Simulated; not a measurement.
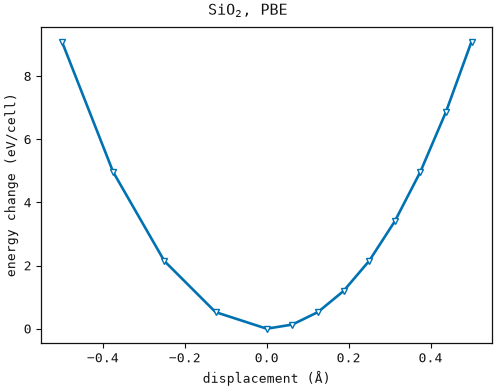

The figure shows the energy change against displacement for SiO₂, space group I-42d (No. 122).

Starting cell:
```xyz
6
Lattice="-2.5134 2.5134 3.6894 2.5134 -2.5134 3.6894 2.5134 2.5134 -3.6894" Properties=species:S:1:pos:R:3 pbc="T T T"
Si    0.0000    0.0000    0.0000
Si    0.0000    2.5134    1.8447
O     1.2567    2.9759    2.7670
O     0.4625    1.2567    0.9223
O    -1.2567    2.0509    2.7670
O    -0.4625    3.7701    0.9223
```

How it was computed, with an electronic-structure code: all atoms of one element of a crystal moved along a line, all else fixed, by plane-wave density functional theory with PAW datasets, free energies less that of the undisturbed cell, pressure positive in compression; scalar-relativistic. Level: PBE, no spin polarisation.

wave cutoff 420 eV; k mesh 6×6×6; occupations Gaussian; smearing width 0.05 eV; k shift (0, 0, 0) (mesh steps); start relaxed; moved element O; direction (0.7071, −0.7071, 0) (Cartesian unit vector).

The points at displacement −0.375, −0.125, 0.25 and 0.5 follow from computed ones by symmetry.

From this curve and the settings, what does the calculation give for the force along the direction (sum over moved atoms), pressure and gap on the k mesh at the same points?

The force along the direction (sum over moved atoms) falls from 38.3 eV/Å at displacement −0.5000 Å to −38.3 eV/Å at 0.5000 Å, and changes sign near 0.00 Å. The pressure goes from 35.1 GPa at displacement −0.5000 Å to 35.1 GPa at 0.5000 Å, not monotonically, with a low of 0.0 GPa at 0.0000 Å. The gap on the k mesh stays open and runs from 4.132 eV at displacement −0.5000 Å to 4.132 eV at 0.5000 Å, with its largest value, 5.734 eV, at 0.0000 Å.

```
displacement (Å)  force along the direction (sum over moved atoms) (eV/Å)  pressure (GPa)  gap on the k mesh (eV)
         -0.5000                                                     38.3            35.1                   4.132
         -0.3750                                                     27.7            20.3                   4.798
         -0.2500                                                     17.6             9.1                   5.329
         -0.1250                                                      8.5             2.3                   5.629
          0.0000                                                      0.0             0.0                   5.734
          0.0625                                                     -4.2             0.6                   5.707
          0.1250                                                     -8.5             2.3                   5.629
          0.1875                                                    -12.9             5.2                   5.502
          0.2500                                                    -17.6             9.1                   5.329
          0.3125                                                    -22.5            14.2                   5.089
          0.3750                                                    -27.7            20.3                   4.798
          0.4375                                                    -33.0            27.3                   4.479
          0.5000                                                    -38.3            35.1                   4.132
```

Timing: 9 of the runs behind this (PBE single point; inputs of 6 atoms) took 4.7 to 15 s of wall time each (median 11 s), on one thread of Arm Neoverse V2. Launch command: `dft run input.yaml --threads 1 --pin off --max-ram 2560MiB --backend cpu --events-out ev --progress --plain --runs-dir out`. The hosts were shared, and the program was a development build.
